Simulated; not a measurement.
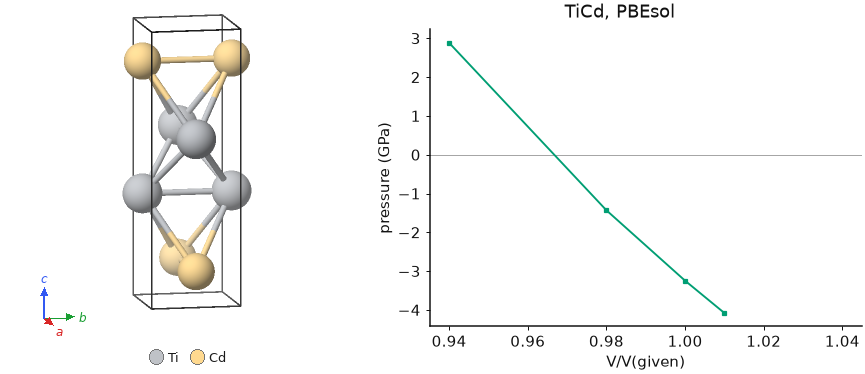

The picture above shows the pressure against V/V(given) for TiCd, space group P4/nmm (No. 129). The conventional cell is drawn beside the plot.

Structure:
```
Ti Cd
1.0
     2.90400    0.00000    0.00000
     0.00000    2.90400    0.00000
     0.00000    0.00000    8.95400
Ti Cd
2 2
Cartesian
  0.0000 1.4520 5.4440
  1.4520 0.0000 3.5100
  0.0000 1.4520 1.1640
  1.4520 0.0000 7.7900
```

Method: periodic Kohn-Sham DFT of a crystal at fixed atoms, scaled to the stated factor times the given cell; pressure positive in compression. Level: PBEsol.

- method: frozen-core PAW
- relativity: scalar
- k mesh: 11×11×4
- occupations: Fermi–Dirac
- smearing width: 0.08 eV
- wave cutoff: 420 eV
- PAW set: soft_2

V(given) is 18.88 Å³/atom.

The point at V/V(given) 1.04 is left out of the plot. What does the calculation give there?

| V/V(given) | pressure (GPa) |
| --- | --- |
| 1.04 | −6.304 |

Note: PAW files made with PBE; field gradient without spin-orbit coupling on heavy atoms; no gap: field gradients move with the k mesh; the atomic fractions, and in a volume scan the shape, are frozen while scaling, which makes layered, chain and framework solids too stiff.

Cost: 5 timed runs behind this (inputs of 4 atoms) took 5 to 25 s of wall time each (median 5.4 s), on one thread of Intel Xeon 6975P-C (Granite Rapids). Launch command: `dft run input.yaml --threads 1 --pin off --max-ram 4096MiB --backend cpu --events-out ev --progress --plain --runs-dir out`. The hosts were shared, so the times are rough. The program was a development build.
